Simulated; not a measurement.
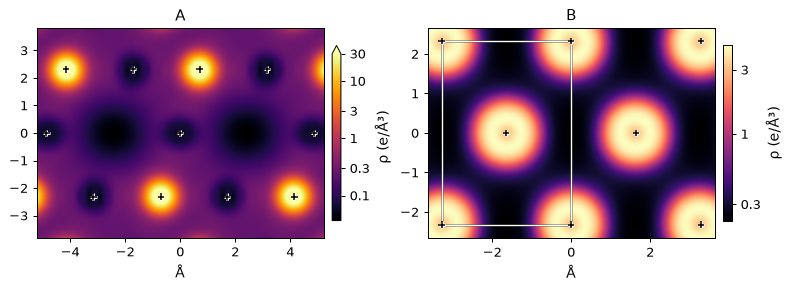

The valence pseudo-density of 2 systems, each on a plane through atoms (crosses mark nuclei in the plane).

Level of theory: DFT PBEsol, scalar-relativistic, plane waves, PAW.

System 1: Al$_{3}$Ni$_{2}$, the (110) plane of the conventional cell. Space group P-3m1; a cell that goes back to a database of computed crystals (as listed there, or changed since), not necessarily the ambient phase; computed without spin polarisation.

```yaml
crystal:
  lattice:
    - [4.00314, 0.00000, 0.00000]
    - [-2.00157, 3.46682, 0.00000]
    - [0.00000, 0.00000, 4.85946]
  atoms:
    - { symbol: Al, position: [0.00000, 0.00000, 0.00000] }
    - { symbol: Al, position: [0.33333, 0.66667, 0.64778] }
    - { symbol: Al, position: [0.66667, 0.33333, 0.35222] }
    - { symbol: Ni, position: [0.33333, 0.66667, 0.14557] }
    - { symbol: Ni, position: [0.66667, 0.33333, 0.85443] }
```

System 2: Ta, the (11̄0) plane of the conventional cell. Space group Im-3m; computed without spin polarisation.

Q: Which map belongs to which system?

A: Panel A is system 1, Al$_{3}$Ni$_{2}$: the plane holds Al and Ni. Al–Ni (2.42 Å): ρ is about 0.35 e/Å³ halfway. Panel B is system 2, Ta: the plane holds Ta. Ta–Ta (2.84 Å): ρ is about 0.31 e/Å³ halfway.

Time and hardware: of two timed runs behind this (PBEsol cell relaxation), the shorter took 3.3 s of wall time and the longer 57 s, on 1 to 2 threads of Arm Neoverse V2 or Intel Xeon 6975P-C (Granite Rapids). Launch command of the longer: `dft run input.yaml --threads 1 --pin off --max-ram 2560MiB --backend cpu --events-out ev --progress --plain --runs-dir out`. The hosts were shared, and the program was a development build.
